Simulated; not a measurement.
**Run report: LaW$_{17}$Se$_{36}$, single-point calculation (part 1 of 2)**

The run: single-point calculation of LaW$_{17}$Se$_{36}$ (defect cell, 54 atoms in the cell). Method and program: DFT PBE, scalar-relativistic, plane waves, PAW, spin-polarised.

The structure derives from an entry of the Crystallography Open Database. Figures and captions count atoms from 1; the log counts them from 0 in places.

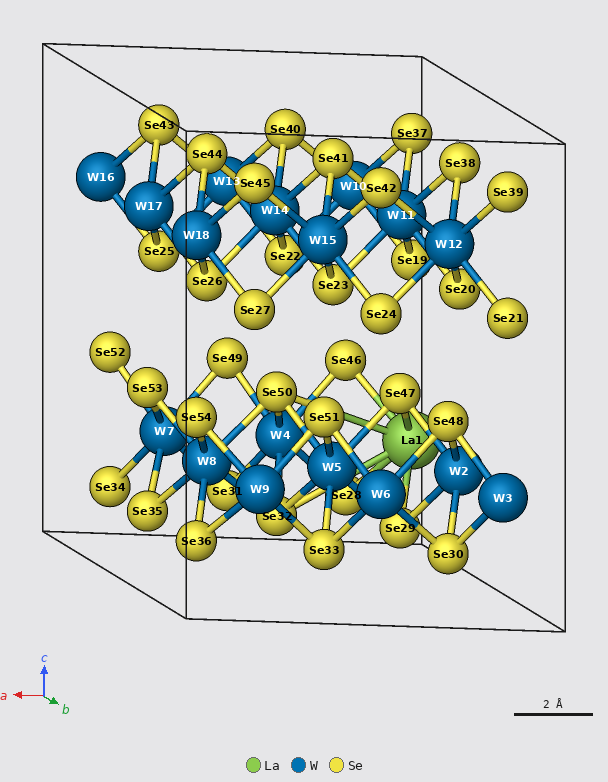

Figure 1. The structure as given in the input (ball-and-stick view of the cell of the calculation, seen at an oblique angle; atoms are numbered from 1 in the order of the input).

### The input
```yaml
crystal:
  lattice:
    - [9.87, 0.0, 0.0]
    - [-4.935, 8.547671, 0.0]
    - [0.0, 0.0, 12.97]
  atoms:
    - { symbol: La, position: [0.1110768738, 0.2224440246, 0.2507378308], spin: 0.02 }
    - { symbol: W, position: [0.1189039675, 0.57296057, 0.2504160801], spin: 0.05 }
    - { symbol: W, position: [0.1189228947, 0.8795913943, 0.2504125516], spin: 0.05 }
    - { symbol: W, position: [0.4540607423, 0.2142149957, 0.2504184054], spin: 0.03 }
    - { symbol: W, position: [0.4539670063, 0.573509307, 0.2504290294], spin: 0.03 }
    - { symbol: W, position: [0.4444327546, 0.8890804388, 0.2504057854] }
    - { symbol: W, position: [0.7598884427, 0.2141993264, 0.2504220975], spin: 0.05 }
    - { symbol: W, position: [0.777220132, 0.5554845213, 0.2504038165], spin: 0.02 }
    - { symbol: W, position: [0.7598387153, 0.8794227646, 0.2504278948], spin: 0.05 }
    - { symbol: W, position: [0.2220080915, 0.111234226, 0.7496135907] }
    - { symbol: W, position: [0.2220058647, 0.4445376206, 0.7496113571] }
    - { symbol: W, position: [0.2217087327, 0.777737626, 0.7496225006] }
    - { symbol: W, position: [0.5555262532, 0.111545116, 0.749622481] }
    - { symbol: W, position: [0.5561078182, 0.4449413749, 0.7496257433] }
    - { symbol: W, position: [0.5555224969, 0.7777508818, 0.749623442] }
    - { symbol: W, position: [0.888724565, 0.1112465612, 0.7496105018] }
    - { symbol: W, position: [0.8883122898, 0.4449296799, 0.7496239467] }
    - { symbol: W, position: [0.8883116114, 0.7771532675, 0.7496253144] }
    - { symbol: Se, position: [0.1109130433, 0.2223381656, 0.6197535469] }
    - { symbol: Se, position: [0.1105022162, 0.5555084383, 0.6202223225] }
    - { symbol: Se, position: [0.1104992414, 0.8887597509, 0.6202248116] }
    - { symbol: Se, position: [0.4444952367, 0.2227501322, 0.6202301364] }
    - { symbol: Se, position: [0.4444916459, 0.5555179462, 0.6202267579] }
    - { symbol: Se, position: [0.4442434086, 0.8890086231, 0.6204812385] }
    - { symbol: Se, position: [0.7777502204, 0.2227437707, 0.6202191074] }
    - { symbol: Se, position: [0.777576302, 0.5556747111, 0.619436511] }
    - { symbol: Se, position: [0.7777475635, 0.8887748699, 0.6202188035] }
    - { symbol: Se, position: [0.2372095166, 0.0961637649, 0.1125863146] }
    - { symbol: Se, position: [0.2371658125, 0.4746897985, 0.1126048105] }
    - { symbol: Se, position: [0.226139977, 0.7798966195, 0.1148604727] }
    - { symbol: Se, position: [0.5534385087, 0.1071026438, 0.1145910012] }
    - { symbol: Se, position: [0.5504575817, 0.4421026999, 0.1237537332] }
    - { symbol: Se, position: [0.5534071251, 0.7800222445, 0.1146054165] }
    - { symbol: Se, position: [0.8587975579, 0.0962691251, 0.112674261] }
    - { symbol: Se, position: [0.8909349591, 0.4422605562, 0.123808561] }
    - { symbol: Se, position: [0.8909447915, 0.7824470174, 0.1238190157] }
    - { symbol: Se, position: [0.1109115951, 0.2223391639, 0.8794662342] }
    - { symbol: Se, position: [0.110511592, 0.5555002857, 0.8790107801] }
    - { symbol: Se, position: [0.1105104911, 0.8887770171, 0.8790126257] }
    - { symbol: Se, position: [0.4444777606, 0.2227396266, 0.8790072798] }
    - { symbol: Se, position: [0.4444728906, 0.5555082662, 0.8790077791] }
    - { symbol: Se, position: [0.4442430197, 0.8890092284, 0.8787540515] }
    - { symbol: Se, position: [0.7777595902, 0.2227364678, 0.8790111533] }
    - { symbol: Se, position: [0.7775767239, 0.555674197, 0.8798105483] }
    - { symbol: Se, position: [0.7777576761, 0.8887929472, 0.8790132224] }
    - { symbol: Se, position: [0.2373233623, 0.0960502442, 0.388394507] }
    - { symbol: Se, position: [0.2372859793, 0.4749520629, 0.3883949749] }
    - { symbol: Se, position: [0.2261517305, 0.7799161139, 0.3859441096] }
    - { symbol: Se, position: [0.5534137697, 0.1070827231, 0.3862230078] }
    - { symbol: Se, position: [0.5504685535, 0.4420984835, 0.3770918748] }
    - { symbol: Se, position: [0.5533871237, 0.7800374233, 0.3862260084] }
    - { symbol: Se, position: [0.8585001845, 0.0961277265, 0.3883369108] }
    - { symbol: Se, position: [0.8909340767, 0.4422729697, 0.3770323858] }
    - { symbol: Se, position: [0.8909525903, 0.7824333196, 0.3770236732] }
magnetization:
  spin_polarized: true
basis:
  ecutwfc: 420
  fft_grid_basis: typed
kpoints:
  mp_grid: { grid: [3, 3, 1] }
hamiltonian:
  xc: pbe
  pseudopotentials: { kind: paw }
scf:
  occupations: { method: gaussian, width: 0.05 }
  n_extra_bands: 20
output:
  forces: true
  stress: false
  eigenvalues: true
  bader: false
  write_density: false
  volumetric_format: npy
  populations: true
  band_densities:
    - { e_range: [-0.25, 0.25] }
    - { e_range: [-1.2, 0.0] }
    - { e_range: [0.0, 1.2] }
  dos:
    e_range: [-30, 8]
    de: 0.02
    method: { smearing: { sigma: 0.03, scheme: gaussian } }
    projected: { site_lists: { La: [La], Se: [Se], W: [W] } }
checkpoint:
  read: start.run
  write: ck
  compress: false
  write_wavefunctions: false
  write_every: 100000
```

Run on 8 threads of AMD EPYC (Zen 3), 32 GiB of memory available, shared host.

Launched with:
```bash
dft run input.yaml --threads 8 --pin off --max-ram 16384MiB --backend cpu --events-out ev --progress --plain --runs-dir out
```

### Output
```
Warning: the band count 433 (scf.n_extra_bands) hosts the net moment |M| = 0.3000 μB (N_el = 825) but caps the reachable moment at 2·n_bands − N_el = 41.0000 μB, below the 496 bands that the automatic rule leaves for it — a moment growing past the seed, or the majority channel's smearing tail, pins there with fewer empty majority states than that count leaves; raise or omit scf.n_extra_bands unless the cap is intended
Warning: checkpoint.read: spin seed differs: saved 62f0c08abb26…, current df580a6baa33…; the loaded state replaces the seed-built initial guess (but the starting_ns of a DFT+U solve that opens without the state's occupation matrices), so the run may converge into the producing seed's basin, or, where the symmetry group that follows from this deck's starting moments and starting_ns does not hold the saved magnetisation, lose that magnetisation at its first build. Where atoms have moved since the state was saved, this difference can also decide whether moments are moved with them. A self-consistent run of this deck without the state starts from its starting moments and, under a DFT+U term, its starting_ns
La: projections on atomic orbitals take those of the free atom [Kr 4d10] 4f0 5s2 5p6 5d1 6s2, of charge +0.00 (hamiltonian.pseudopotentials.projection_atoms); the dataset's partial waves leave at most 1.9e-5 of an orbital's norm unspanned inside its sphere
scf.n_extra_bands = 20 over 413 filled bands (N_el = 825.0): the run solves 433 bands
Engine: dft, x86_64-unknown-linux-gnu
Pseudopotentials: kind: paw
Pseudopotential: La, paw, valence charge 11, recommended cutoff 420 eV (normal), La.paw
Pseudopotential: W, paw, valence charge 14, recommended cutoff 420 eV (normal), W.paw
Pseudopotential: Se, paw, valence charge 16, recommended cutoff 420 eV (normal), Se.paw
Functional definition: PBE
  parameter kappa = 0.804
  parameter beta = 0.06672455060314922
  exchange = pbe_x(kappa = kappa, mu = beta*pi^2/3)
  correlation = pbe_c(beta = beta)
Crystal: 54 atoms, lattice volume = 1094.221 Å³
Basis set: ecut = 420 eV, 21415 PW (Γ), exchange–correlation on 144×144×180 points (8 copies of the dense FFT grid, shifted against one another)
Bands: 433, of which v1, the nominal top of the filled ones, is band 413 counted from 1 (412 counted from 0)
Symmetry: 1 space group operations
Space group: P1 (ITA 1), of the structure as read, at distance tolerance 1.0e-4 Å
Magnetic group: BNS 1.1 (UNI 1), of the structure as read, at distance tolerance 1.0e-4 Å
k-points: 5 of 9 (time reversal used)
Non-local potential: La, projectors of the file, l = 0: 3, l = 1: 2, l = 2: 2, l = 3: 3
Non-local potential: W, projectors of the file, l = 0: 3, l = 1: 2, l = 2: 2, l = 3: 1
Non-local potential: Se, projectors of the file, l = 0: 2, l = 1: 2, l = 2: 3, l = 3: 1
PAW form: soft (Blöchl's): semilocal exchange-correlation on the pseudo side does not see the compensation charge
PAW one-centre angular grid: La, 590 points (default); XC on 64 Gauss nodes
PAW one-centre angular grid: W, 590 points (default); XC on 64 Gauss nodes
PAW one-centre angular grid: Se, 590 points (default); XC on 64 Gauss nodes
Initial density: read from a saved state, or passed on in memory by an earlier SCF of this step, an earlier step, the calling program or the single point that the run made first
Stability of the state it starts from, as read at its close in the collinear treatment: not read negative (Ritz values of 1 − χ₀K, real part plus size of imaginary part, from 0.076 to 0.079, by its mixing steps under no symmetry); its run was given moments
Starting moments: Σ|m| = 0.3 μB on 8 of 54 sites; this step starts from the density that it was given
Initial wavefunctions: pseudopotential atomic-orbital guess
Functional: x = pbe(κ = 0.804, μ = 0.2195149727645171), c = pbe(β = 0.06672455060314922)
iter 1 solved again at ethr=4.86e-8 eV; its pass at ethr=3.10e-3 eV (dr2=4.01e-4 eV) is discarded
SCF iter   1: F=—  HF=-379705.810397 eV  |F-HF|=—  |Δ(HF+E_count)|=         —  Δρ=3.69e-7 (↑3.69e-7 ↓3.21e-7)  dr2=4.94e-9  dr2_m=7.37e-10  M=0.624 μB ∫|m|=0.689 μB  β_m=0.30  ethr=4.86e-8  ⟨swp⟩=4.0  Hψ=30159  notcnv=0
eigensolver tolerance schedule: the retry pair's looser diagonalisation over-reported the residual by 81067.39 of it (diagonalisation noise at an unbounded share of the residual, at the tolerance the schedule requests for it); recorded, not acted on — ethr = c·dr2/N_el stays at c = 1.0e-1
preconditioner: auto → Kerker (q_TF=auto, 2.603 Å⁻¹)  [metal: Δε(μ)=0.035 eV  Ē_g=7.378 eV  σ=0.050 eV  W_gap=0.37  n_scr=316 (ndim 8)  ℏωp=20.3 eV  f_vac=0.038  D(μ)=16.66/eV (n_scr^D=96)]
spin=Collinear: Kerker preconditioning applied to the charge; magnetization (m = ρ↑ − ρ↓) channel mixes plain (no charge-response kernel on spin).
SCF iter   2: F=—  HF=-379705.809686 eV  |F-HF|=—  |Δ(HF+E_count)|=   7.11e-4  Δρ=2.80e-7 (↑2.80e-7 ↓2.56e-7)  dr2=9.74e-10  dr2_m=6.41e-10  M=0.624 μB ∫|m|=0.689 μB  β_m=0.37  ethr=1.00e-12  ⟨swp⟩=7.4  Hψ=22774  notcnv=0
SCF iter   3: F=-379705.809686 eV  HF=-379705.809686 eV  |F-HF|=3.49e-10  |Δ(HF+E_count)|=  6.98e-10  Δρ=2.48e-7 (↑2.48e-7 ↓2.24e-7)  dr2=5.10e-10  dr2_m=5.32e-10  M=0.624 μB ∫|m|=0.689 μB  ethr=1.00e-12  ⟨swp⟩=1.0  Hψ=8717  notcnv=0
SCF 1 converged in 3 iterations: F = -379705.809686 eV  dr2 = 5.10e-10
  greatest PAW one-centre occupation: 1.000 electrons in one spin orbital (limit 2), on the Se atom at site 48 (counted from 0), in its partial waves of l = 2
NSCF: frozen V_eff on 5 k-points
SCF converged after 3 iterations
Magnetization: 0.6245 μB (412.8122 up, 412.1878 down)
Absolute magnetization: 0.6892 μB (∫|ρ↑−ρ↓|, with the PAW one-centre terms)
Spin contamination: 0.0039 ħ² per cell (⟨S²⟩ above its minimum at these occupations)
Per-site moments (μB) at R_I (Å): [(0.0207092163096748, 1.1554451112059705), (0.04638404925164435, 1.0288182073905052), (0.04636145891559674, 1.0287033109627721), (0.03354524952697792, 1.0286948410594272), (0.03359310300620392, 1.0287700533204545), (-0.0035058036012617236, 1.0574422579398999), (0.04599048338964059, 1.0286537221668972), (0.019819086585372698, 1.0480486673453173), (0.04602909984427409, 1.028583142588997), (0.0015703784945664632, 1.0461885223964353), (0.0015749405612479823, 1.0461891522076225), (0.0024387395814073638, 1.0454454488132368), (0.0022849319762134083, 1.0454497691542537), (0.0038225438889683497, 1.0454530386264524), (0.00228225911539151, 1.0454514806604047), (0.0017972158634885003, 1.046188051592509), (0.003677291853265212, 1.045450694993619), (0.0036778908890274186, 1.045454221793652), (3.892278416615459e-5, 1.0471016512052989), (0.0005187231467043984, 1.0454928440175153), (0.0005185538046636653, 1.0454827750790248), (0.0005146836244027531, 1.0454750239239012), (0.0005144423020604448, 1.045490968232579), (0.0005555192339965005, 1.0454808131821123), (0.0004839697939711686, 1.0454937564551927), (-0.00010362821378276912, 1.0463861608943414), (0.00048376894771100584, 1.0454989634474479), (0.0017636318285475195, 1.062312115112775), (0.0017545097340983067, 1.062154996066319), (0.0005377226543390592, 1.0287991079488537), (0.0006817632275881008, 1.028705600634215), (0.004141015583652756, 1.0480486673453173), (0.0006846717493525387, 1.028623765081727), (0.0014994064950033428, 1.0626234056283255), (0.004764487799945878, 1.0483337503021346), (0.004746229613550617, 1.0483614166454016), (9.957044083273598e-6, 1.0470934911604948), (0.00048113561481312933, 1.0454653243976257), (0.0004808544518409795, 1.045465861540508), (0.0004762644324334484, 1.0454530386264524), (0.00047611156299760956, 1.045455020961712), (0.0005198989875895864, 1.0454454488132368), (0.0004468053634834227, 1.045450694993619), (-0.00011711992695696034, 1.0463715041732915), (0.00044656993137515594, 1.045454221793652), (0.0020568242646610848, 1.0626298918027397), (0.0020491110424092915, 1.062447965768982), (0.000554262864351464, 1.0287033109627721), (0.0006988584318092471, 1.0286537221668972), (0.004209168760862386, 1.0481505267009654), (0.0007016272268585184, 1.028583142588997), (0.0017748175095974445, 1.0628806924217715), (0.004840761197375911, 1.0484131552328122), (0.004822971139834654, 1.048445782314408)]
Free energy (F): -379705.809686 eV
Harris-Foulkes:  -379705.809686 eV  (|F-HF|=3.49e-10)
Internal energy: -379705.788858 eV  (E = F + TS)
E sigma→0 (E₀):  -379705.799272 eV
Entropy (-TS):   -0.020828 eV (-0.386 meV/atom)
Fermi energy:    12.942907 eV
--- Per-component energies (eV) ---
  E_band       = -14861.204610
  E_kinetic    = 12173.054288
  E_local      = -101431.282609  (includes V_loc(G=0)·N_el)
  E_nonlocal   = -21322.584052
  E_hartree    = 48910.333853
  E_xc         = -8457.368386
  E_vxc        = -7780.843563  (∫ρ·V_xc dr)
  E_paw        = -219793.466878  (= ΣΔE_a)
  E_vpaw       = 5679.804911  (= ΣTr[D̂ρ^β])
  E_aug_tail   = -0.022367  (compensation charges beyond the density's cutoff)
  E_ewald      = -89784.452707
  E_smearing   = -0.020828  (= −TS)
  E_closure    = 0.000000  (closes the sum)
  Σ components = -379705.809686   (vs F -379705.809686, Δ=0.00e0)
--- Forces (eV/Å), atoms counted from 1 ---
  atom   1  La     0.01026088    -0.01041857    -0.01729506
  atom   2  W     -0.01129177    -0.00177772     0.00058454
  atom   3  W     -0.01102948     0.00301401     0.00007106
  atom   4  W     -0.00729668     0.01004361    -0.00064144
  atom   5  W      0.01403873    -0.00421257    -0.00064111
  atom   6  W      0.00174937    -0.00011925    -0.00388484
  atom   7  W     -0.00459280     0.00711014     0.00023828
  atom   8  W      0.00124973     0.00039133     0.00333336
  atom   9  W      0.00763363    -0.00490854    -0.00002955
  atom  10  W     -0.00145016     0.00100999     0.00085159
  atom  11  W      0.00013049    -0.00130928     0.00099934
  atom  12  W      0.00006059     0.00022347     0.00077719
  atom  13  W     -0.00027213    -0.00028890     0.00064890
  atom  14  W     -0.00150343    -0.00071176     0.00128656
  atom  15  W     -0.00013350     0.00003386     0.00040190
  atom  16  W      0.00099722     0.00052566     0.00101095
  atom  17  W      0.00139664    -0.00093894     0.00132449
  atom  18  W     -0.00032252     0.00138779     0.00129130
  atom  19  Se     0.00029635     0.00008701     0.00266216
  atom  20  Se    -0.00173192    -0.00078902     0.00390345
  atom  21  Se    -0.00128113    -0.00104110     0.00358631
  atom  22  Se    -0.00024776     0.00165532     0.00398421
  atom  23  Se     0.00163145    -0.00124107     0.00447325
  atom  24  Se    -0.00024096    -0.00026350     0.00662418
  atom  25  Se     0.00023354     0.00220679     0.00406145
  atom  26  Se     0.00024597     0.00020221     0.00220451
  atom  27  Se     0.00201031    -0.00095766     0.00425230
  atom  28  Se    -0.00539132     0.00212061    -0.01104909
  atom  29  Se    -0.00037616    -0.00109045    -0.02043885
  atom  30  Se     0.00394392     0.00260862    -0.01167055
  atom  31  Se     0.00130379    -0.00562421    -0.01236616
  atom  32  Se    -0.01122865    -0.00661414    -0.00413524
  atom  33  Se    -0.00531974     0.00420847    -0.01339728
  atom  34  Se     0.00011922    -0.00113324    -0.01983158
  atom  35  Se     0.01206078    -0.00572716    -0.00435897
  atom  36  Se     0.00120407     0.01227358    -0.00384462
  atom  37  Se     0.00022546     0.00006933     0.00651493
  atom  38  Se    -0.00000119    -0.00029859     0.00836794
  atom  39  Se    -0.00012449     0.00000313     0.00831189
  atom  40  Se    -0.00046976     0.00002311     0.00803971
  atom  41  Se    -0.00016189    -0.00051381     0.00792838
  atom  42  Se    -0.00006412    -0.00026361     0.00687630
  atom  43  Se     0.00070611     0.00016495     0.00866028
  atom  44  Se     0.00032530     0.00019364     0.00483846
  atom  45  Se     0.00039193     0.00041922     0.00844370
  atom  46  Se     0.00195613    -0.00264144     0.00047004
  atom  47  Se    -0.00049150     0.00458746     0.00841540
  atom  48  Se     0.00371589     0.00171787     0.00383309
  atom  49  Se     0.00166198    -0.00471351     0.00397451
  atom  50  Se    -0.01064246    -0.00580193    -0.00655173
```

Run time: the run behind this (54 atoms in its input, 3 SCF iterations) took 6.1 min of wall time on 8 threads of AMD EPYC 7R13 (Zen 3). The machine was shared with other jobs. The program was a development build.
